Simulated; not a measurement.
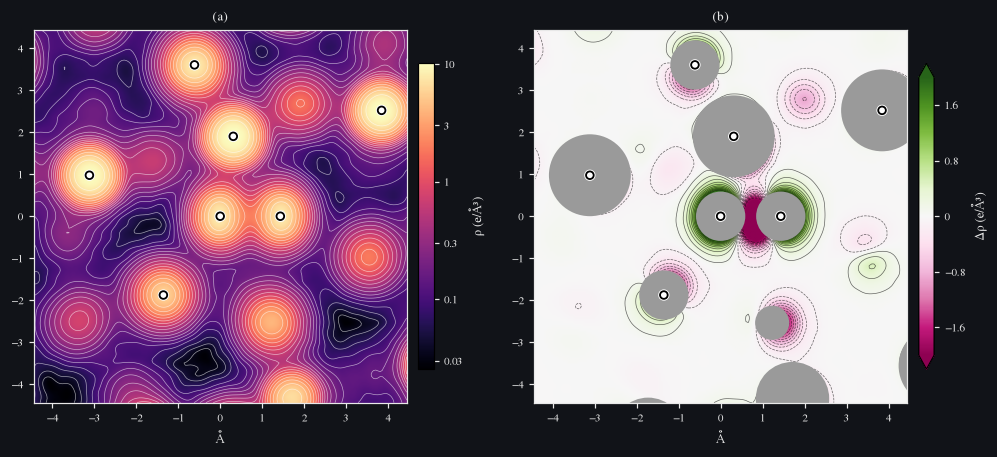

A point defect in TiO2, in a 48-site supercell (relaxed): (a) valence pseudo-density and (b) its difference from the perfect crystal, on a plane through the defect site (centre) and two of its neighbours; periodic copies of the defect may show near the edges. Circles mark nuclei; grey discs cover the cores in (b).

Host space group Pbcn; k mesh 2×2×2, Gaussian smearing of 0.05 eV; spin-polarised. Periodic copies of the defect are only 8.7 Å apart, so its states may overlap. The defect started at one place with small seeded moments; other sites and spin states weren't tried.

The calculation used an electronic-structure code, DFT PBE, scalar-relativistic, plane waves, PAW.

### Which defect is it: an oxygen vacancy, a titanium vacancy or interstitial O?

Interstitial O: the cell holds an extra atom off the host sites. Counted by group (filled d shells left out), the cell holds 6 valence electrons more than the perfect one, and no moment.

Run times: 3 timed runs behind this (inputs of 48 to 49 atoms) needed 11 s to 11 min of wall time each, on 4 threads of Arm Neoverse V2. The machines were shared, so the times are rough. The program was a development build.
